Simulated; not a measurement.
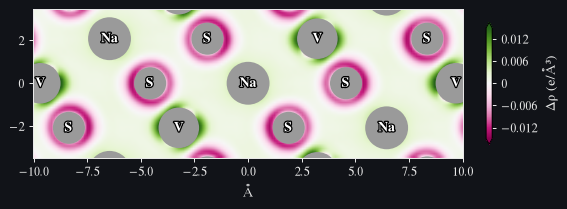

NaVS2: difference of two self-consistent densities at the same geometry, ρ(LDA) − ρ(PBE), on the (110) plane of the conventional cell. Grey discs cover the cores, where the PAW densities can't be compared. Cores are masked to 1.0 Å (Na), 0.9 Å (V) and 0.7 Å (S).

Space group R-3m; spin-polarised. The cell comes from a database of computed structures, not from a measurement.

Both runs: unnamed code, scalar-relativistic, plane waves and PAW, same cutoff, k-points and PAW files (made with PBE).

```xyz
12
Lattice="3.5986 0.0000 0.0000 -1.7993 3.1165 0.0000 0.0000 0.0000 19.3832" Properties=species:S:1:pos:R:3 pbc="T T T"
Na    1.7993    1.0388   16.1526
Na    0.0000    0.0000    9.6916
Na    0.0000    2.0777    3.2306
V     1.7993    1.0388    6.4610
V     0.0000    2.0777   12.9222
V     0.0000    0.0000    0.0000
S     1.7993    1.0388   11.5855
S     0.0000    2.0777   18.0467
S     0.0000    0.0000    5.1245
S     0.0000    0.0000   14.2586
S     1.7993    1.0388    1.3365
S     0.0000    2.0777    7.7977
```

> What differs between the two levels of theory?

Against PBE, and outside the masked cores, the largest gain lies at the edge of the masked core of V, and the largest loss, 0.013 e/Å³, lies 0.9 Å from a sulfur nucleus. Bader charges are Na +0.84, V +1.46 and S −1.15 e with PBE and Na +0.82, V +1.38 and S −1.10 e with LDA. At this volume the pressure is 0 GPa with PBE and −6 GPa with LDA. The integrated |spin density| goes from 2.2 to 2.2 μB in the cell of the calculation.

Run times: 2.4 min (LDA) and 3 min (base cell), on 2 threads of Intel(R) Xeon(R) Processor @ 2.50GHz (Skylake/Cascade Lake) (shared host).
